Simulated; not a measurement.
Read the following structure.

```cif
data_structure
_symmetry_space_group_name_H-M 'P 1'
_symmetry_Int_Tables_number 1
_cell_length_a 3.1165
_cell_length_b 3.1165
_cell_length_c 5.1144
_cell_angle_alpha 90.000
_cell_angle_beta 90.000
_cell_angle_gamma 120.000
_cell_volume 43.02
loop_
_atom_site_label
_atom_site_type_symbol
_atom_site_fract_x
_atom_site_fract_y
_atom_site_fract_z
_atom_site_occupancy
Si1 Si 0.33333 0.66667 0.00000 1
Si2 Si 0.66667 0.33333 0.50000 1
C1 C 0.33333 0.66667 0.38500 1
C2 C 0.66667 0.33333 0.88500 1
```

### What crystal do these data define?

Chemical formula SiC. The lattice is primitive hexagonal and the space group P6_3mc (No. 186). This arrangement goes by the name wurtzite. In the cell are 2 Si, 2 C, which makes 2 formula units. Each Si is bonded to four C in a tetrahedral arrangement at 1.89 to 1.97 Å. Around each C lie four Si in a tetrahedral arrangement at 1.89 to 1.97 Å. The bonds build a three-dimensional framework.

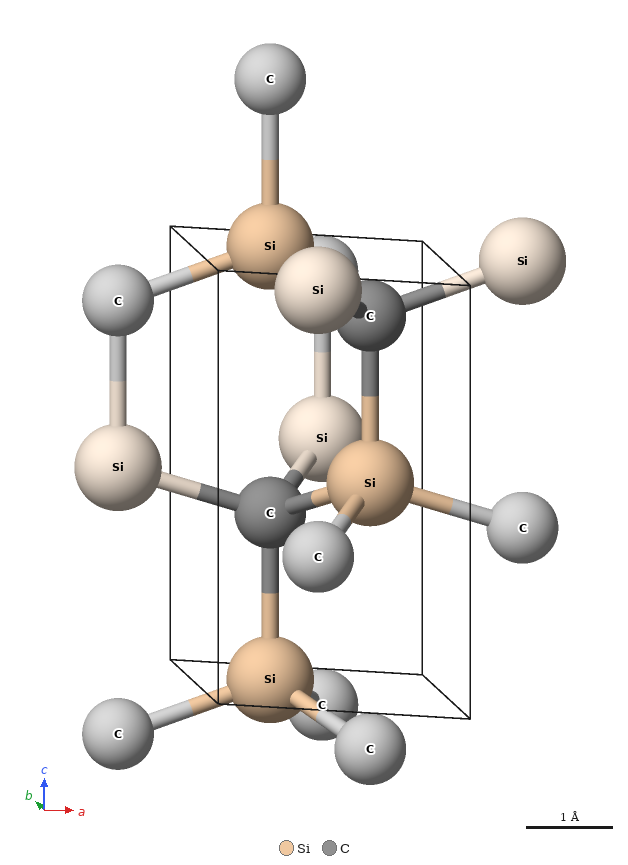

Figure: ball-and-stick view slightly off an axis. One conventional unit cell is framed, with atoms on its boundary repeated. Outside the box, the atoms bonded to those within are drawn, in fainter colours. Colours: silicon light orange, carbon grey.

The model was built from a structure as deposited in the Crystallography Open Database. The cell was then strained or its atoms displaced on purpose. A calculation with the program used it as input.

At this level of theory the cell isn't at rest (stretched, at -8 GPa and force components up to 0.7 eV/Å), so its distances can differ from those at equilibrium, the more so the softer the solid.

Run time: a run of the calculation behind this (4 atoms in its input) took 35 s (wall time) on one thread of Intel Xeon 6975P-C (Granite Rapids), with a peak memory of 0.59 GiB. Launch command: `dft run input.yaml --threads 1 --pin off --max-ram 6144MiB --backend cpu --events-out ev --progress --plain --runs-dir out`. The host was shared, and the program was a development build.
